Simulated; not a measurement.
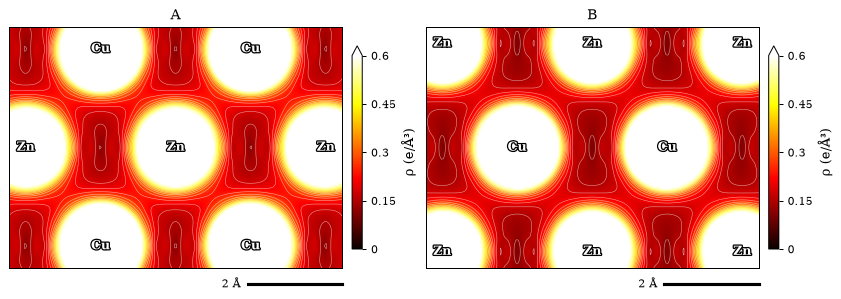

ZnCu. The valence electron density of two cells that differ in size and shape, on the (011̄) plane of each (indices in the axes of the calculation cell), at one length scale and on one colour scale: B has 15.5 Å³ an atom and A 13.7.

Space group P4/mmm; computed without spin polarisation.

These are results of DFT PBE, scalar-relativistic, plane waves, PAW, not measurements.

Core electrons are frozen (PAW), and the valence fields are smoothed inside the atomic spheres.

The larger cell:

```
Zn Cu
1.0
     3.18060    0.00000    0.00000
     0.00000    3.18060    0.00000
     0.00000    0.00000    3.06280
Zn Cu
1 1
Direct
  0.50000 0.50000 0.50000
  0.00000 0.00000 0.00000
```

The smaller cell: a = 3.181 Å, b = 3.181 Å, c = 2.709 Å, α = 90.00°, β = 90.00°, γ = 90.00°.

What does the compression do to the bonding and the properties?

Answer. From the larger cell to the smaller, the shortest Zn–Cu contact goes from 2.72 to 2.63 Å, and the density at its midpoint from 0.2 to 0.24 e/Å³; the pressure goes from −13 to −4.5 GPa.

Of two timed runs behind this (PBE single point; inputs of 2 atoms), the shorter took 15 s of wall time and the longer 18 s, on one thread of Arm Neoverse V1. Launch command: `dft run input.yaml --threads 1 --pin off --max-ram 2560MiB --backend cpu --events-out ev --progress --plain --runs-dir out`. The hosts were shared, and the program was a development build.
